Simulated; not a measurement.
System: SiNi.

```xyz
2
Lattice="2.8360 0.0000 0.0000 0.0000 2.8360 0.0000 0.0000 0.0000 2.8360" Properties=species:S:1:pos:R:3 pbc="T T T"
Si    1.4180    1.4180    1.4180
Ni    0.0000    0.0000    0.0000
```

Space group Pm-3m; computed without spin polarisation.

The calculation used DFT PBE, scalar-relativistic, plane waves, PAW.

> What can the converged valence pseudo-density and electron localisation function tell about the bonding?

Si–Ni (2.46 Å): ρ is about 0.37 e/Å³ halfway; the ELF peaks at about 0.65 in the valence shell of Si, 0.9 Å from its nucleus, and is about 0.45 at the midpoint.

> Does the calculation give a band gap?

It has no gap at the Fermi level in this calculation.

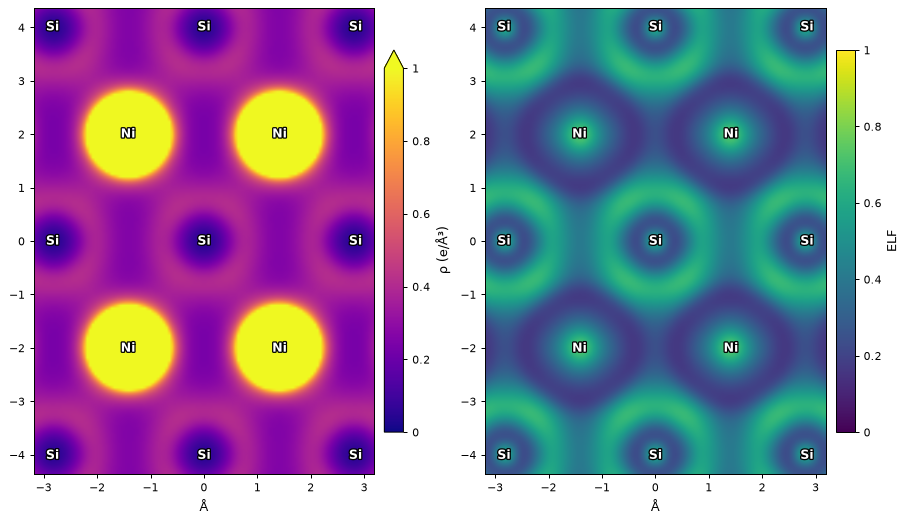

Computed valence pseudo-density and electron localisation function on the (011) plane of the conventional cell, in this order. 

Core electrons are frozen (PAW), and the valence fields are smoothed inside the atomic spheres.

Timing: the PBE cell relaxation behind this (2 atoms in its input) needed 6.6 s on one thread of Intel Xeon Platinum 8488C (Sapphire Rapids), with a peak memory of 0.41 GiB. The host was shared, so the time is rough. The program was a development build.
